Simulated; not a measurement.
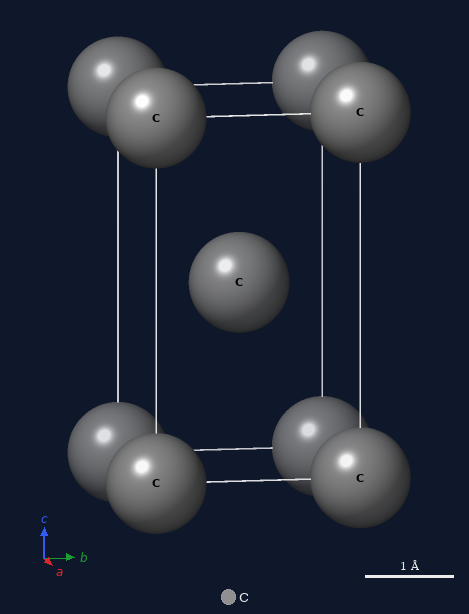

This spheres-only model is shown slightly off an axis. Lines trace the edges of the conventional unit cell.

**Give the number of atoms in the outlined cell.**

2 (carbon), counting shared atoms by their share.

**What lattice type does the structure have?**

Body-centred tetragonal.

**Which space group does it belong to?**

I4/mmm (No. 139), with C on 2a.

The cell started as a structure as deposited in the Crystallography Open Database, with elements exchanged, so it need not be a known form of the compound. The cell was then strained or its atoms displaced on purpose. It was run through an electronic-structure code as a DFT input.

At this level of theory the cell isn't at rest (stretched, at -32 GPa), so its distances can differ from those at equilibrium, the more so the softer the solid.

Run time: the PBE single point behind this took 12 s of wall time on one thread (processor not recorded). The command was `dft run input.yaml --threads 1 --pin off --max-ram 1331MiB --backend cpu --events-out ev --progress --plain --runs-dir out`. The program was a development build.
